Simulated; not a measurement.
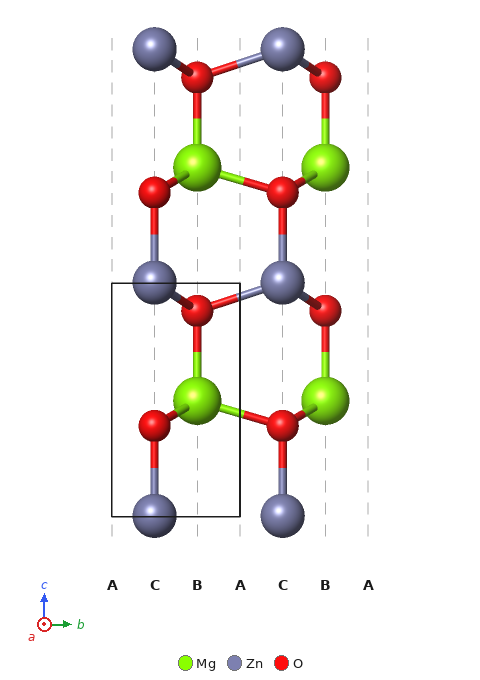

The picture looks along a close-packed row of the hexagonal mesh; c points upwards. The dashed lines mark the three columns A (0, 0), B (1/3, 2/3) and C (2/3, 1/3). The sequence starts with the first layer at or above the cell's origin.

System MgZnO₂ (space group P3m1, No. 156); source of the atomic positions: the geometry relaxed with DFT PBE, scalar-relativistic, plane waves, PAW.

> Give the sequence of layers in one repeat, with element and column.

Zn(C) – O(C) – Mg(B) – O(B) (four layers in 5.20 Å).

> How are the O layers alone stacked?

O layers alone: CB, the hexagonal close-packed type.

> Which positions between or in the O layers do the other atoms fill?

Mg: one tetrahedral site; Zn: one tetrahedral site (per hexagonal cell).

Heights of the layers:

```json
{"layer": "1", "atoms (column)": "Zn(C)", "height (Å)": "0.02", "to next (Å)": "2.00"}
{"layer": "2", "atoms (column)": "O(C)", "height (Å)": "2.02", "to next (Å)": "0.56"}
{"layer": "3", "atoms (column)": "Mg(B)", "height (Å)": "2.59", "to next (Å)": "2.01"}
{"layer": "4", "atoms (column)": "O(B)", "height (Å)": "4.59", "to next (Å)": "0.63"}
```

Time and hardware: the PBE cell relaxation behind this (8 atoms in its input) took 47 s of wall time on one thread of AMD EPYC 7R43 (Zen 3), with a peak memory of 0.49 GiB. The command was `dft run input.yaml --threads 1 --pin off --max-ram 2560MiB --backend cpu --events-out ev --progress --plain --runs-dir out`. The host was shared, and the program was a development build.
